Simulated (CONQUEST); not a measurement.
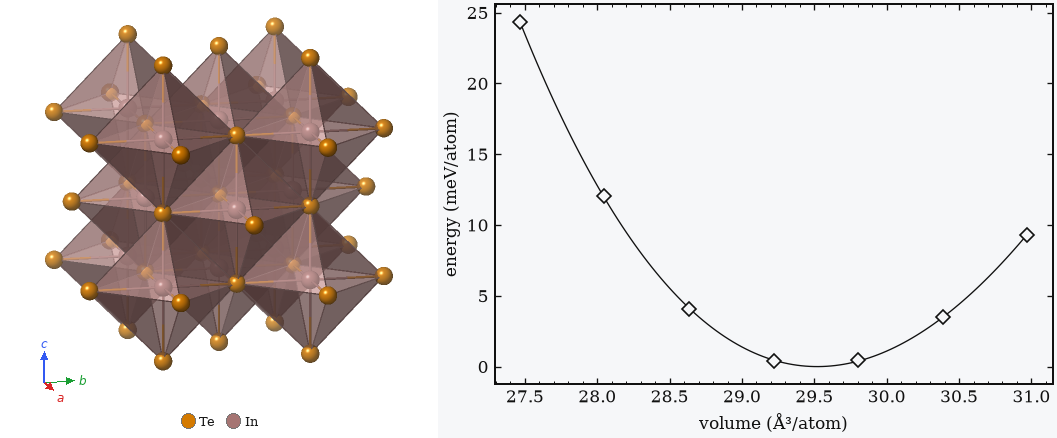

The plot gives the computed energy against volume for InTe, space group Fm-3m (No. 225). The conventional cell is drawn beside the plot.

The given structure:
```yaml
crystal:
  lattice:
    - [4.35578, 0.00000, 0.00000]
    - [0.00000, 4.35578, 0.00000]
    - [0.00000, 0.00000, 6.16000]
  atoms:
    - { symbol: Te, position: [0.00000, 0.00000, 0.50000] }
    - { symbol: Te, position: [0.50000, 0.50000, 0.00000] }
    - { symbol: In, position: [0.00000, 0.00000, 0.00000] }
    - { symbol: In, position: [0.50000, 0.50000, 0.50000] }
```

Computed with CONQUEST 1.3: DFT in numerical atomic orbitals with pseudopotentials, no spin polarisation; energies at scaled volumes of the given cell, shape and fractions fixed, counted from the fit's minimum, third-order Birch-Murnaghan fit. Level: PBEsol.

k mesh 6×6×5; occupations Fermi–Dirac; smearing width 0.05 eV; potentials PseudoDojo NC PBEsol; program settings basis DZP, grid points 48,48,60.

This calculation gives: equilibrium volume 29.52 Å³/atom and bulk modulus 46.6 GPa.

Now In is replaced by Sn on all its sites, which gives SnTe in the same structure. The second calculation uses k mesh 6×6×4. How do these quantities change?

The equilibrium volume rises from 29.52 to 31.32 Å³/atom (+6.1 %) and the bulk modulus hardly changes (46.6 and 46.0 GPa).

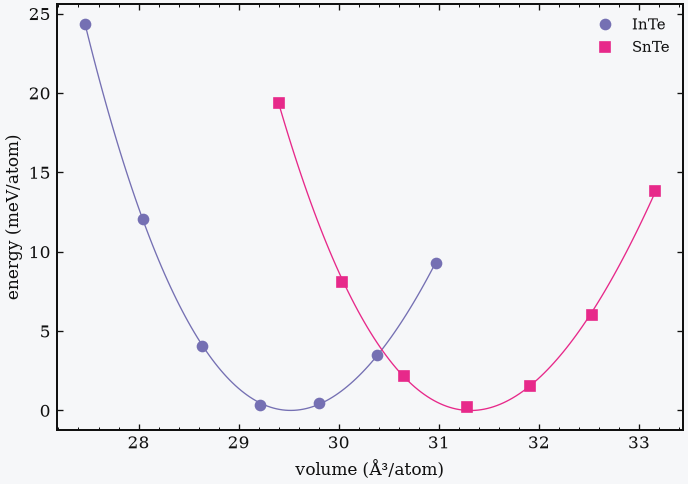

The two results together.

V0 and the bulk modulus come from third-order Birch–Murnaghan fits.

Of two timed runs behind this (PBEsol equation of state), the shorter took 8 min of wall time and the longer 8.1 min, on one thread of AMD EPYC 7R43 (Zen 3) or Intel Xeon Platinum 8375C (Ice Lake). The hosts were shared with other jobs, which can slow a run.
